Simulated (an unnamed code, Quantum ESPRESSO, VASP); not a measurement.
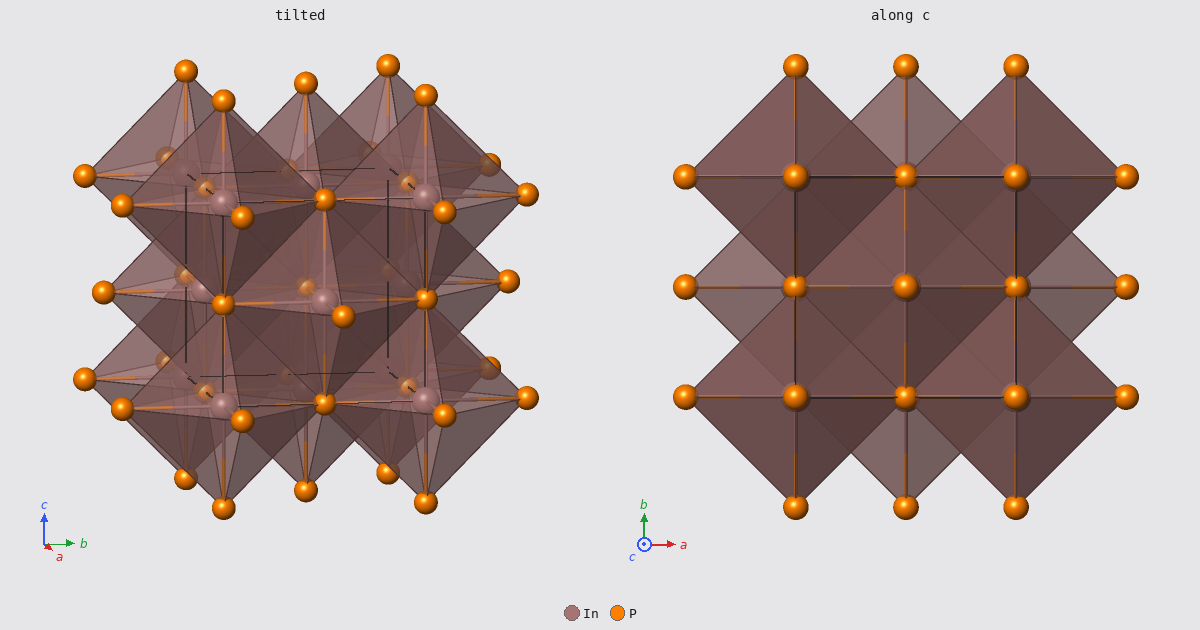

InP, rock salt (NaCl type), space group Fm-3m (No. 225), a = 5.538 Å, b = 5.538 Å, c = 5.538 Å, α = 90.00°, β = 90.00°, γ = 90.00° (21.23 Å³/atom). Polyhedral drawing of the structure, looking slightly off an axis and along the c axis. Thin lines show the conventional unit cell, with boundary atoms drawn in all their periodic places. Some neighbours outside the box are added. The cell is a structure listed in the Materials Project. Other forms of this composition are known.

The cell was scaled uniformly, at fixed shape and fractional positions, in four programs or potential sets. Alike in all runs: functional PBE; k mesh 8 × 8 × 8 on the run's cell of 2 atoms; occupations fermi-dirac, width 0.05 eV; no spin polarisation; no spin-orbit coupling.

Energies from unnamed-code LAPW (all-electron):

| volume (Å³/atom) | E − E(lowest point) (meV/atom) |
| --- | --- |
| 19.953 | 19.53 |
| 20.378 | 8.26 |
| 20.803 | 1.93 |
| 21.227 | 0.00 |
| 21.652 | 1.97 |
| 22.076 | 7.40 |
| 22.501 | 15.86 |

**Fit a third-order Birch-Murnaghan equation of state to these points.**

V0 = 21.22 Å³/atom (a0 = 5.537 Å), B0 = 73.6 GPa and B0′ = 5.0. V0 lies 0.1 % below the volume of the cell as given.

The same fit in all programs:

```tsv
program	V0 (Å³/atom)	a0 (Å)	B0 (GPa)	B0′
unnamed-code LAPW (all-electron)	21.22	5.537	73.6	5.0
Quantum ESPRESSO (SSSP 1.3 efficiency)	21.24	5.539	73.6	5.1
VASP (PBE potentials, release 64 In_d, P)	?	?	?	?
unnamed code (unnamed-code PAW soft_1)	21.22	5.537	73.6	5.0
```

**Estimate the row of VASP (PBE potentials, release 64 In_d, P).**

V0 = 21.22 Å³/atom, a0 = 5.537 Å, B0 = 73.5 GPa and B0′ = 5.0. The other rows span 21.22 to 21.24 Å³/atom and 73.6 to 73.6 GPa.

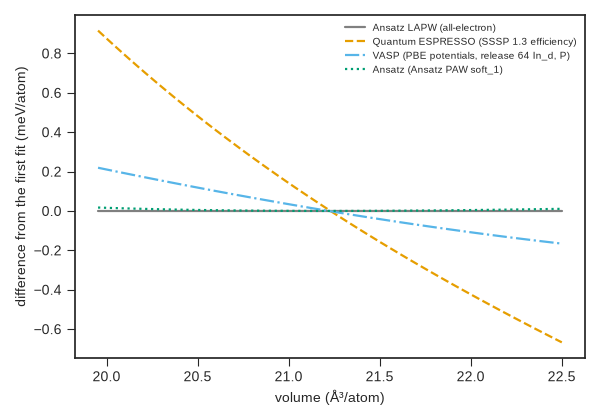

Each fitted curve, counted from its own minimum, less that of unnamed-code LAPW (all-electron). With one functional throughout, the spread comes from potentials, basis sets and numerical settings; B0′ is uncertain by a few tenths over so narrow a range.

Wall times with 2 atoms in the input: PBE equation of state in the unnamed code (2 runs), 7.2 to 71 s each on one thread. They ran on various Arm Neoverse and Intel Xeon processors. Each time covers all that its run computed. The hosts were shared, and the unnamed code was a development build. Quantum ESPRESSO was version 7.5.
